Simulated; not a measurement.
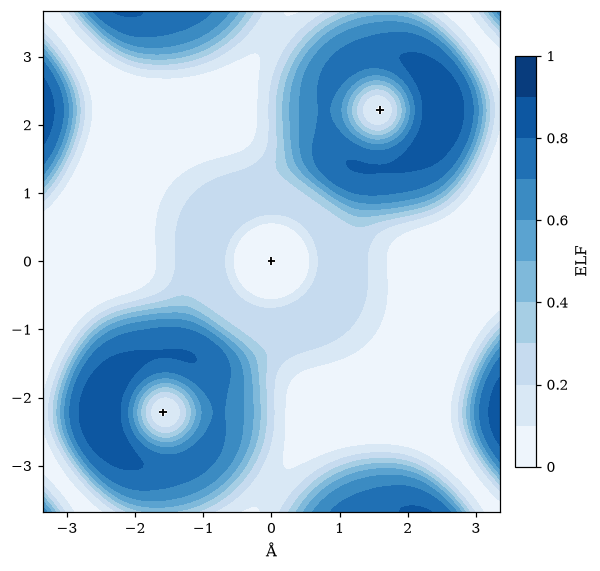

The electron localisation function on a plane through atoms (crosses mark nuclei in the plane).

All numbers below come from an electronic-structure code, DFT PBE+D3(BJ), scalar-relativistic, plane waves, PAW.

Candidates:
A. SnSe2, a = 3.84 Å, b = 3.84 Å, c = 6.01 Å, α = 90.00°, β = 90.00°, γ = 120.00°. Space group P-3m1.
B. Ti, a = 4.04 Å, b = 4.04 Å, c = 4.04 Å, α = 90.00°, β = 90.00°, γ = 90.00°. Space group Fm-3m; computed without spin polarisation.
C. Sn2CSe4F3 (slab), a = 7.68 Å, b = 7.68 Å, c = 24.23 Å, α = 90.00°, β = 90.00°, γ = 120.00°. 

Which candidate gave the map?

Candidate A: SnSe2 on the (110) plane of the conventional cell, which holds Sn and Se. Sn–Se (2.73 Å): the ELF is about 0.60 at the midpoint.

Time and hardware: 3 timed runs behind this took 2.9 s to 15 min of wall time each, on 4 threads of various AMD EPYC and Intel Xeon processors. The hosts were shared with other jobs. The program was a development build.
